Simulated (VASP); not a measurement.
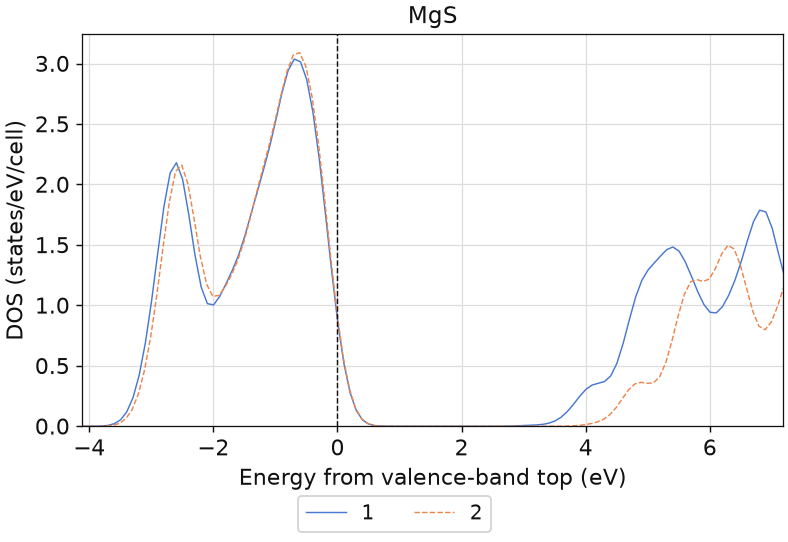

Total densities of states of zincblende MgS, space group F-43m, 2 atoms in the primitive cell (cubic a = 5.666 Å), by two methods on the same cell. The DOS curves are built from the levels of the k mesh with Gaussians 0.55 eV wide, which also blur the band edges; ripples of that width can come from the mesh. Each is counted from its own valence-band top.

> Which curve is which? The methods: r2SCAN, LDA.

1 is LDA; 2 is r2SCAN. LDA gives a gap of 3.18 eV and r2SCAN gives a gap of 4.12 eV.

Settings. LDA: VASP PAW LDA potentials, release 64 (S, Mg), no spin polarisation, no spin-orbit coupling, 8×8×8 k mesh, 520 eV cutoff, Gaussian smearing of 0.02 eV (VASP 6.6.1). r2SCAN: VASP PAW PBE potentials, release 64 (S, Mg), no spin polarisation, no spin-orbit coupling, 8×8×8 k mesh, 520 eV cutoff, Gaussian smearing of 0.02 eV (VASP 6.6.1).

Gaps are the smallest over all k points computed. LDA, GGA and most meta-GGA functionals understate gaps. The usual form of MgS is rocksalt. The cell was derived from a database entry in an earlier step, so it needn't be the measured one. r2SCAN: the PAW data sets were made with another functional.

Wall times with 2 atoms in the input: LDA band structure, 15 s; r2SCAN band structure, 84 s. They ran on one MPI rank of Intel Xeon 6975P-C (Granite Rapids). Launch command: `mpirun -np 1 vasp_std > vasp.out`. This isn't a like-for-like benchmark. The hosts were shared, so the times are rough.
